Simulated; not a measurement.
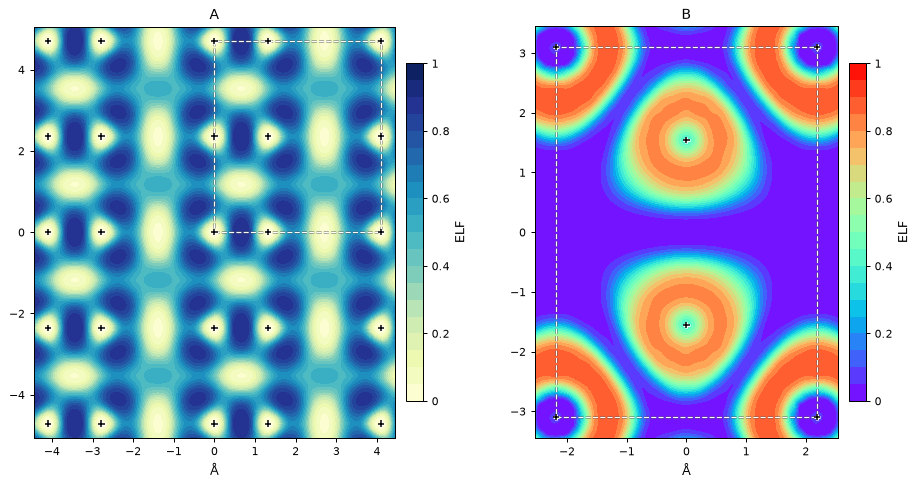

The ELF of 2 systems, each on a plane through atoms (crosses mark nuclei in the plane).

Level of theory: DFT r2SCAN, scalar-relativistic, plane waves, PAW.

System 1: BaF$_{2}$, the (001) plane of the calculation cell. Space group Fm-3m; a cell that goes back to a database of computed crystals (as listed there, or changed since), not necessarily the ambient phase.

```yaml
crystal:
  lattice:
    - [0.00000, 3.09744, -3.09744]
    - [6.19488, 0.00000, 0.00000]
    - [-3.09744, -6.19488, -3.09744]
  atoms:
    - { symbol: Ba, position: [0.66667, 0.66667, 0.33333] }
    - { symbol: Ba, position: [0.00000, 0.00000, 0.00000] }
    - { symbol: Ba, position: [0.33333, 0.33333, 0.66667] }
    - { symbol: F, position: [0.83333, 0.58333, 0.66667] }
    - { symbol: F, position: [0.16667, 0.91667, 0.33333] }
    - { symbol: F, position: [0.50000, 0.25000, 0.00000] }
    - { symbol: F, position: [0.16667, 0.41667, 0.33333] }
    - { symbol: F, position: [0.50000, 0.75000, 0.00000] }
    - { symbol: F, position: [0.83333, 0.08333, 0.66667] }
```

System 2: C, the (11̄0) plane of the conventional cell. Space group P6/mmm; changed on purpose from its base cell (volume × 0.94, shape and atoms relaxed); computed pressure about 17 GPa in this cell.

```cif
data_structure
_symmetry_space_group_name_H-M 'P 1'
_symmetry_Int_Tables_number 1
_cell_length_a 4.7101
_cell_length_b 4.7101
_cell_length_c 4.0969
_cell_angle_alpha 90.000
_cell_angle_beta 90.000
_cell_angle_gamma 120.000
_cell_volume 78.71
loop_
_atom_site_label
_atom_site_type_symbol
_atom_site_fract_x
_atom_site_fract_y
_atom_site_fract_z
_atom_site_occupancy
C1 C 0.66667 0.33333 0.18259 1
C2 C 0.33333 0.66667 0.18259 1
C3 C 0.66667 0.33333 0.81741 1
C4 C 0.33333 0.66667 0.81741 1
C5 C 0.50000 0.50000 0.33929 1
C6 C 0.00000 0.50000 0.33929 1
C7 C 0.50000 0.00000 0.33929 1
C8 C 0.50000 0.50000 0.66071 1
C9 C 0.50000 0.00000 0.66071 1
C10 C 0.00000 0.50000 0.66071 1
```

Which map belongs to which system?

Panel A is system 2, C: the plane holds C. C–C (1.32 Å): the ELF peaks at about 0.90 between the atoms. Panel B is system 1, BaF$_{2}$: the plane holds Ba and F. Ba–F (2.68 Å): the ELF is about 0.15 at the midpoint; a closed-shell, largely ionic contact.

Wall time of the runs: r2SCAN cell relaxation (9 atoms), 42 s; r2SCAN fixed-volume relaxation (10 atoms), 75 s. They ran on 2 threads of Arm Neoverse V2. Launch command: `dft run input.yaml --threads 2 --pin off --max-ram 5120MiB --backend cpu --events-out ev --progress --plain --runs-dir out`. This isn't a like-for-like benchmark. The hosts were shared with other jobs. The program was a development build.
